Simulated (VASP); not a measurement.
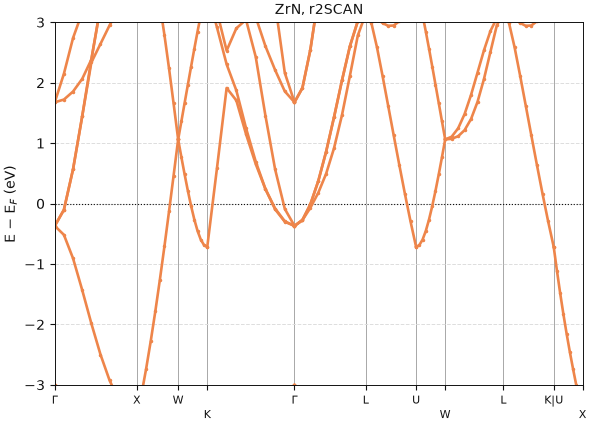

Band structure. Energies are counted from the Fermi level.

Which Bravais lattice do the labels of the path belong to?

Answer. A face-centred cubic lattice: the path Γ–X–W–K–Γ–L–U–W–L–K|U–X runs through the special points of its Brillouin zone.

Input of the run:

INCAR:
```
SYSTEM = ZrN
PREC = Accurate
ENCUT = 520
EDIFF = 1E-7
ISMEAR = 0
SIGMA = 0.02
LREAL = .FALSE.
LASPH = .TRUE.
NELM = 100
ALGO = Normal
ISIF = 2
LWAVE = .FALSE.
LCHARG = .FALSE.
LMAXMIX = 4
METAGGA = R2SCAN
LMIXTAU = .TRUE.
NBANDS = 16
```

KPOINTS:
```
regular mesh
0
G
  12 12 12
  0 0 0
```

POSCAR:
```
ZrN                                     
1.0
    0.0000000000      2.2936431104      2.2936431104
    2.2936431104      0.0000000000      2.2936431104
    2.2936431104      2.2936431104      0.0000000000
  Zr              N             
     1     1
Direct
     0.5000000000000000    0.5000000000000000    0.5000000000000000
     0.0000000000000000    0.0000000000000000    0.0000000000000000
```

KPOINTS_OPT:
```
path GXWKGLUWLK,UX
10
line-mode
reciprocal
 0.0000000000  0.0000000000  0.0000000000  G
 0.5000000000  0.0000000000  0.5000000000  X

 0.5000000000  0.0000000000  0.5000000000  X
 0.5000000000  0.2500000000  0.7500000000  W

 0.5000000000  0.2500000000  0.7500000000  W
 0.3750000000  0.3750000000  0.7500000000  K

 0.3750000000  0.3750000000  0.7500000000  K
 0.0000000000  0.0000000000  0.0000000000  G

 0.0000000000  0.0000000000  0.0000000000  G
 0.5000000000  0.5000000000  0.5000000000  L

 0.5000000000  0.5000000000  0.5000000000  L
 0.6250000000  0.2500000000  0.6250000000  U

 0.6250000000  0.2500000000  0.6250000000  U
 0.5000000000  0.2500000000  0.7500000000  W

 0.5000000000  0.2500000000  0.7500000000  W
 0.5000000000  0.5000000000  0.5000000000  L

 0.5000000000  0.5000000000  0.5000000000  L
 0.3750000000  0.3750000000  0.7500000000  K

 0.6250000000  0.2500000000  0.6250000000  U
 0.5000000000  0.0000000000  0.5000000000  X
```

System: rocksalt ZrN, space group Fm-3m (No. 225), 2 atoms in the primitive cell.

Computed with VASP: r2SCAN, VASP PAW PBE potentials, release 64 (Zr_sv, N), no spin polarisation, no spin-orbit coupling, 12×12×12 k mesh, 520 eV cutoff, Gaussian smearing of 0.02 eV.

Is there a gap at the Fermi level?

Answer. A metal: 3 bands cross the Fermi level along this path.

On which lines of the path do bands cross the Fermi level?

Answer. Bands cross the Fermi level on Γ–X, X–W, W–K, K–Γ, Γ–L, L–U, U–W and L–K, and not on W–L and U–X.

The PAW data sets were made with another functional. The cell was derived from a database entry in an earlier step, so it needn't be the measured one. Bands are joined in order of energy, so crossings between the computed points show as kinks or gaps.

The r2SCAN band structure behind this (2 atoms in its input) took 2.8 min of wall time on one MPI rank of AMD EPYC 9R14 (Zen 4). Command: `mpirun -np 1 vasp_std > vasp.out`. The host was shared with other jobs, which can slow a run.
